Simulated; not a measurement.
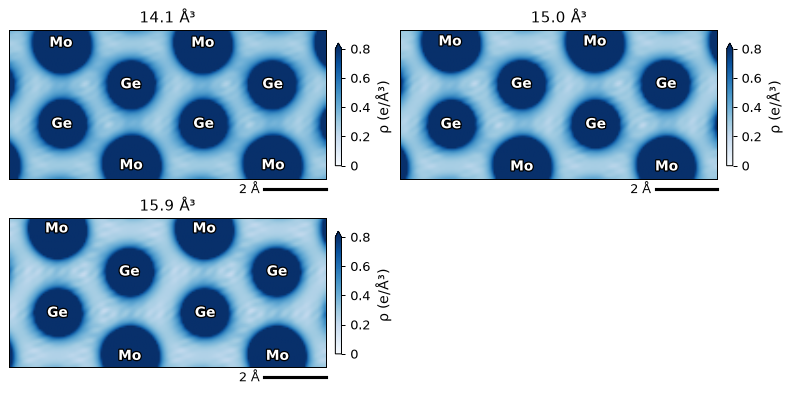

Ge2Mo. The valence electron density of cells scaled evenly to different volumes (given per atom above each panel), on the (001) plane of each (indices in the axes of the cell below), at one length scale and on one colour scale.

A structure from a database of computed crystals, not necessarily the ambient phase.

Method: Kohn-Sham DFT of a periodic cell, PBEsol, built-in PAW.

In a PAW calculation such maps are meaningful between the atoms, not at the nuclei.

The largest cell:

```
Mo Ge
1.0
    -1.69266    1.69266    4.17347
     1.69266   -1.69266    4.17347
     1.69266    1.69266   -4.17347
Mo Ge
1 2
Direct
  0.00000 0.00000 0.00000
  0.33833 0.33833 0.00000
  0.66167 0.66167 0.00000
```

| volume (Å³/atom) | Ge–Ge contact in the plane (Å) | ρ at its midpoint (e/Å³) | pressure (GPa) | 
| --- | --- | --- | --- |
| 14.14 | 2.593 | 0.335 | 10.0 | 
| 14.44 | 2.611 | ? | ? | 
| 15.04 | 2.647 | 0.303 | −2.3 | 
| 15.94 | 2.699 | 0.279 | −11.0 | 

Q: What values belong in the row with question marks?

A: Over the known rows ln ρ falls by 1.73 per Å of Ge–Ge distance (a least-squares line), which gives 0.324 e/Å³ at 2.611 Å; the calculation gives 0.322 e/Å³. For the pressure, a straight line in volume between the neighbouring rows gives 5.9 GPa; the calculation gives 5.4, lower because pressure rises ever faster on compression.

Wall times with 3 atoms in the input: PBEsol single point (3 runs), 6.2 to 7.1 s each; PBEsol band structure, 12 s. They ran on one thread of Intel Xeon at 2.3 GHz. Launch command: `dft run input.yaml --threads 1 --pin off --max-ram 3584MiB --backend cpu --events-out ev --progress --plain --runs-dir out`. Each time covers all that its run computed. The hosts were shared, and the program was a development build.
